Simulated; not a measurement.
Input file:

```
crystal:
  lattice:
    - [3.1924711283, 0.0, 0.0]
    - [0.0, 3.1924711283, 0.0]
    - [0.0, 0.0, 3.1924711283]
  atoms:
    - { symbol: Au, position: [0.0, 0.0, 0.0] }
    - { symbol: Mg, position: [0.5, 0.5, 0.5] }
hamiltonian:
  xc: pbesol
  pseudopotentials: { kind: paw }
kpoints:
  mp_grid: { grid: [8, 8, 8] }
scf:
  occupations: { method: fermi_dirac, width: 0.05 }
output:
  forces: true
  stress: true
  eigenvalues: true
  write_density: true
  write_potential: true
  elf: true
  volumetric_format: npy
```

Launched as:

```sh
dft run input.yaml --threads 2 --pin off --max-ram 5632MiB --backend cpu --events-out ev --progress --plain --runs-dir out
```

Below, planes, directions and counts refer to the conventional cell (a = 3.19 Å, b = 3.19 Å, c = 3.19 Å, α = 90.00°, β = 90.00°, γ = 90.00°).

Space group Pm-3m; computed pressure about 7 GPa in this cell.

Theory: Kohn-Sham DFT of a periodic cell, PBEsol, built-in PAW.

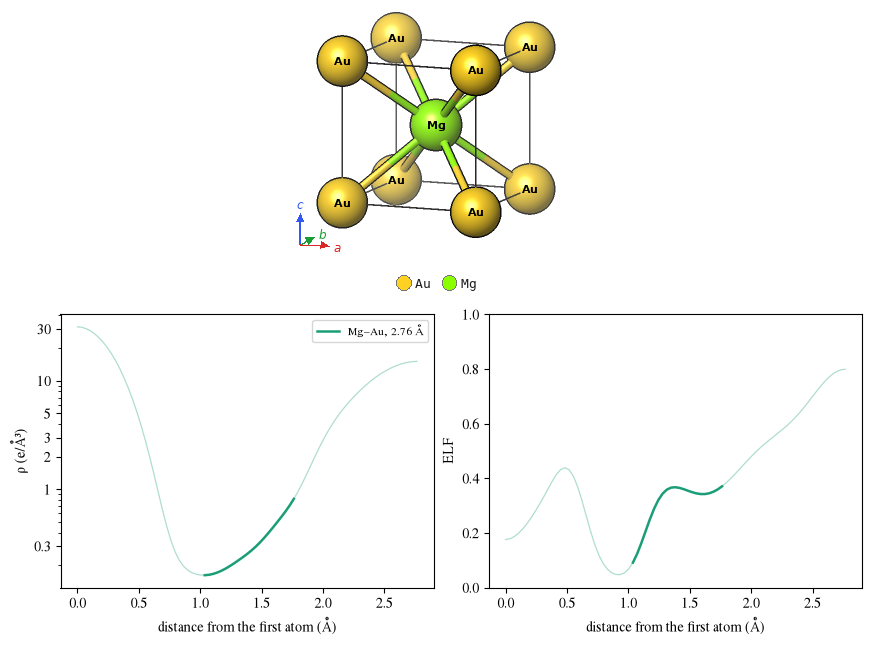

MgAu. Valence pseudo-density and ELF along straight lines between neighbouring atoms. Thin, pale parts lie inside the atomic spheres. The structure is drawn too.

In a PAW calculation such maps are meaningful between the atoms, not at the nuclei.

### What can be read from the curves?

Mg–Au (2.76 Å): ρ is about 0.25 e/Å³ halfway; the ELF is about 0.35 at the midpoint.

Timing: the PBEsol single point behind this (2 atoms in its input) took 1.3 s (wall time) on 2 threads of Arm Neoverse V1, with a peak memory of 0.29 GiB. The host was shared, and the program was a development build.
